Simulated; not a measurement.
A point defect in ZnInGaO4. A set of calculations on one system.

Supercell: a = 5.82 Å, b = 8.93 Å, c = 10.08 Å, α = 90.00°, β = 90.00°, γ = 102.55°.

All numbers below come from DFT PBE, scalar-relativistic, plane waves, PAW.

Core electrons are frozen (PAW), so the maps are meaningful between the atoms, not at the nuclei.

### 1. The defect

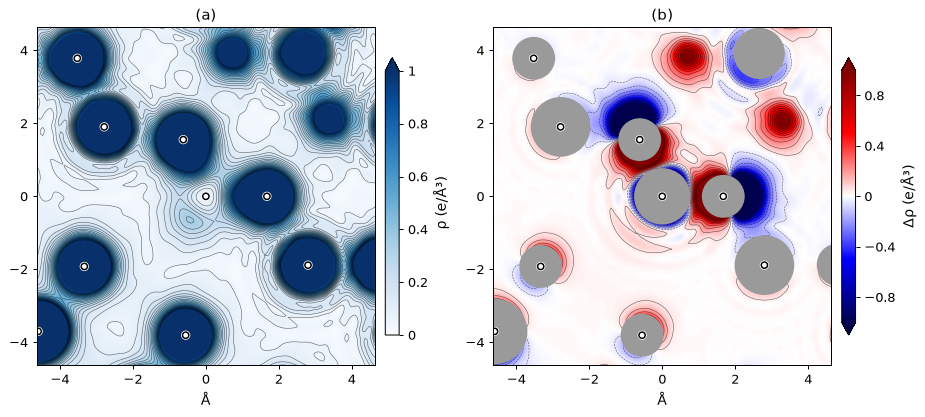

A point defect in ZnInGaO4, in a 42-site supercell (relaxed): (a) valence pseudo-density and (b) its difference from the perfect crystal, on a plane through the defect site (centre) and two of its neighbours; periodic copies of the defect may show near the edges. Circles mark nuclei; grey discs cover the cores in (b).

Host space group R3m; k mesh 2×2×1, Gaussian smearing of 0.05 eV; spin-polarised. The host cell comes from a database of computed structures, not from a measurement. Periodic copies of the defect are only 5.8 Å apart, so its states may overlap. The defect started at one place with small seeded moments; other sites and spin states weren't tried.

Question: Which defect is it: interstitial Li, Si on a zinc site or an oxygen vacancy?

Answer: Si on a zinc site: the site holds an atom whose density differs from that of its host twins. Counted by group (filled d shells left out), the cell holds 2 valence electrons more than the perfect one, and no moment.

### 2. States near the Fermi level

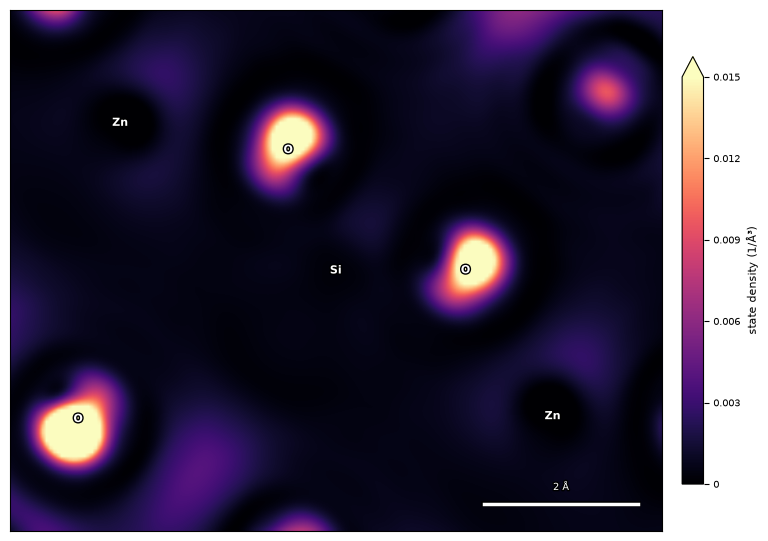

Si on a zinc site in ZnInGaO4 (42-site supercell, relaxed). Density of the Kohn–Sham states between −0.25 and +0.25 eV from the Fermi level, scaled to one electron: a map on a plane through the defect site (centre) and two of its neighbours; periodic copies of the defect may show near the edges.

Question: Describe this state.

Answer: The summed density of these states is spread over much of the cell: about 10 % lies on the five atoms within 1.7 Å of the site, out of 42. Shares are sums over atomic cells sized by the Bader volumes. Projected on a minimal set of atomic orbitals, a measure other than the cells, its character is O 2p (30 %), O 2s (20 %) and Ga 4s (15 %). The window holds 1.5 one-electron states a cell. The perfect supercell's gap on this k mesh is 1.1 eV (semilocal functionals narrow gaps, and a coarse mesh can miss the band edges). The defect cell has no gap at its Fermi level, and these states belong to a host band.

### 3. Changing the charge

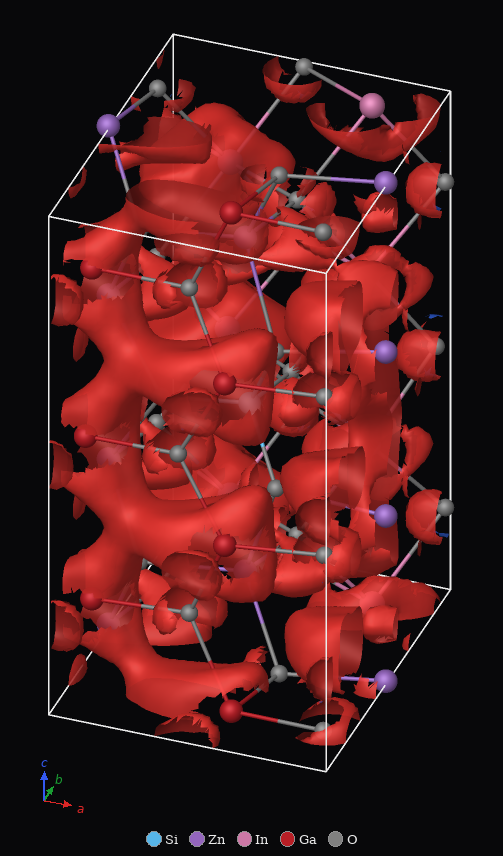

Si on a zinc site in ZnInGaO4 (42-site supercell, charge +1 at the neutral defect's positions). Change of density from the neutral defect, for each electron removed, positive where density is lost: red surfaces at +0.003 and blue ones at −0.003 1/Å³, in the supercell (defect at the centre) seen at an oblique angle (the regions close to the nuclei are left out). Cores are masked to 0.8 Å (Si), 0.8 Å (Zn), 0.9 Å (In), 0.8 Å (Ga) and 0.6 Å (O).

Host space group R3m; k mesh 2×2×1, Gaussian smearing of 0.05 eV; spin-polarised; the charge is compensated by a uniform background, with no correction for the cell's size. The host cell comes from a database of computed structures, not from a measurement. Periodic copies of the defect are only 5.8 Å apart, so its states may overlap. The defect started at one place with small seeded moments; other sites and spin states weren't tried.

Question: Does the defect hold the charge?

Answer: The map is the change of the whole density, so it holds the host's screening as well as the carrier: under 10 % of it stands above the even share that like atoms far from the site hold, and about 10 % lies on the five atoms within 1.7 Å of the site, out of 42.
Shares are sums over atomic cells sized by the Bader volumes.
Neither charge state keeps a moment in this calculation; in the one with an odd electron count both spins share partly filled bands, which isn't shown to be the ground state.
The charged cell has no gap at its Fermi level and the moment changes by less than the charge: the charge is exchanged largely with partly filled bands or levels, so in this small cell it isn't a clean charge state of the defect, whatever the isolated defect does.
The neutral cell has no gap at its Fermi level: its highest electrons sit in a partly filled band, so moments needn't be whole; PBE's narrow gaps, its spreading of carriers and the small cell can add to this.

Run times: 72 s (neutral defect), 3.6 s (perfect supercell), 19 s (state densities) and 74 s (charged defect), on 4 threads of AMD EPYC 9R45 96-Core Processor (Zen 5), with other jobs on the host.
